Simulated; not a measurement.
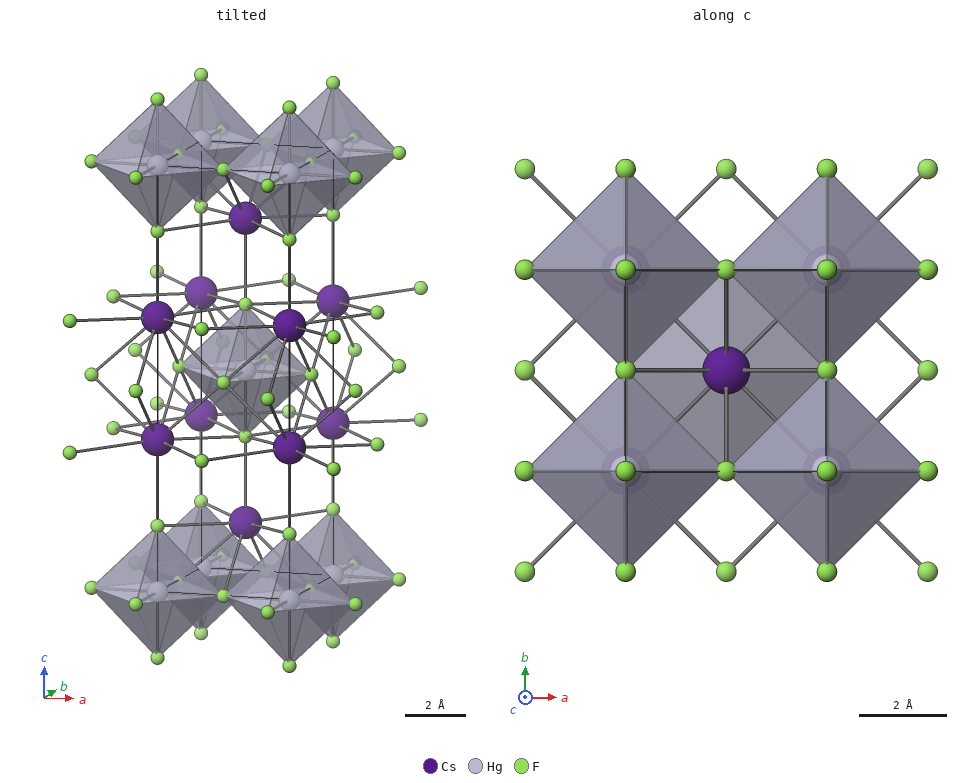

Figure: polyhedral view slightly off an axis and along the c axis. The edges of the conventional unit cell are marked. A few atoms beyond the faces are included.

Cs2HgF4, K₂NiF₄ type, space group I4/mmm (No. 139), a = 4.644 Å, b = 4.644 Å, c = 14.509 Å, α = 90.00°, β = 90.00°, γ = 90.00°. Origin of the cell: a structure listed in the Materials Project. Earlier steps of the study, as a rule a relaxation of our own, may have changed the cell and positions, so they can lie some per cent off the listed ones. A calculation with the program used it as input.

This one geometry was computed with an electronic-structure code (DFT, plane waves, PAW) at five levels of theory: r2SCAN, PBE, PBE0, PBE with spin-orbit coupling and HSE06. It was relaxed beforehand with r2SCAN.

Which level gives the highest pressure at this volume, and what does that say about its equilibrium volume?

Answer. Highest: PBE (2.2 GPa) and PBE with spin-orbit coupling (2.2 GPa), which points to the largest equilibrium volume. Lowest, with the smallest volume: r2SCAN (0.0 GPa). Levels within 0.5 GPa of each other can't be told apart.

How does the band gap change with the level of theory?

Answer. PBE with spin-orbit coupling: a gap of 1.95 eV, indirect; PBE: a gap of 2.06 eV, indirect; r2SCAN: a gap of 2.59 eV, indirect; HSE06: a gap of 3.79 eV, indirect; PBE0: a gap of 4.54 eV, indirect.

Collect the results in a table.

Answer.
| level | cutoff (eV) | k-mesh of the run's cell | gap (eV) | pressure (GPa) |
| --- | --- | --- | --- | --- |
| r2SCAN | 500 | 8×8×8 | 2.59 | 0.0 |
| PBE | 420 | 8×8×8 | 2.06 | 2.2 |
| PBE0 | 420 | 4×4×4 | 4.54 | 0.7 |
| PBE with spin-orbit coupling | 420 | 8×8×8 | 1.95 | 2.2 |
| HSE06 | 420 | 4×4×4 | 3.79 | 0.7 |

Gaps are taken on the k-mesh, the band path or extra points of each run.

Timing: 5 timed runs behind this (inputs of 7 atoms) needed 11 s to 2.9 min of wall time each (median 68 s), on 4 threads of Arm Neoverse V1. For example: PBE band structure, 11 s; r2SCAN single point, 16 s; PBE0 single point, 2.9 min; HSE06 single point, 2.9 min. Launch command: `dft run input.yaml --threads 4 --pin off --max-ram 5529MiB --backend cpu --events-out ev --progress --plain --runs-dir out`. Each time covers all that its run computed. The hosts were shared with other jobs. The program was a development build.
